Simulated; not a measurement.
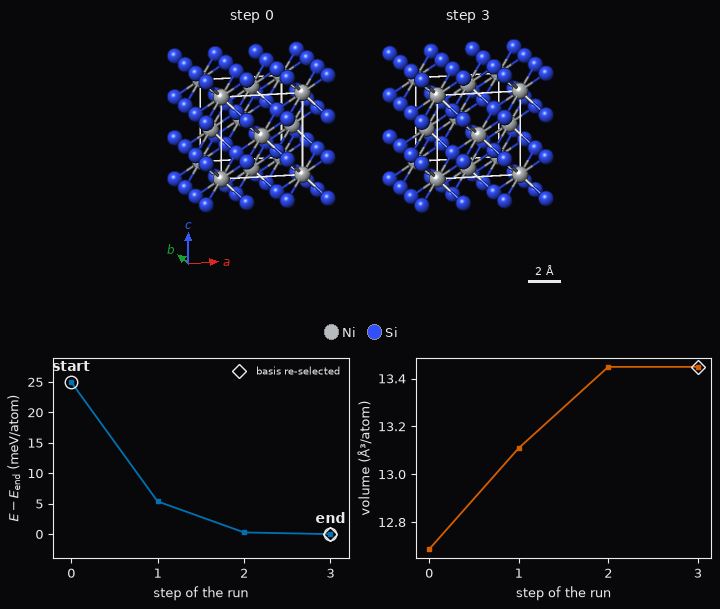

First and last geometry of a relaxation of solid Si$_{2}$Ni (a generated structure, set up in Fm-3m) (coarse preliminary run), with the history of the run. A ball-and-stick model of the conventional cell (4 times the calculation's cell), seen slightly off an axis. Lengths and directions refer to the drawn axes.

Case: Co → Ni on all its sites, cell and atoms relaxed.

All numbers below come from DFT PBE, scalar-relativistic, plane waves, PAW. (plane-wave cutoff 420 eV; k-point mesh 6 × 6 × 6; occupations gaussian; smearing width 0.1 eV; no spin polarisation; cell and atoms relaxed; force threshold 0.05 eV/Å; at most 60 steps)

What do the curves and the structures tell?

Answer. It converged. The energy falls by 25.0 meV per atom in 2 accepted moves (3 points after the start). All forces vanish by symmetry, so only the cell relaxes. The pressure goes from 10.58 to 0.47 GPa. At 1 point the geometry stayed and the basis and grid were re-selected for the new cell (energy shift of 0.3 meV per atom at most each time). No atom moves by more than 0.005 Å relative to the cell. Cell: a = b = c 5.340 → 5.444 Å (+2.0 %). Volume +6.0 %. Some distances before and after: Ni–Si 2.312 → 2.358 Å. The space group stays Fm-3m (No. 225). Cost: 4 s on 1 thread of Arm Neoverse V2, with other jobs on the host, peak memory 0.29 GiB.
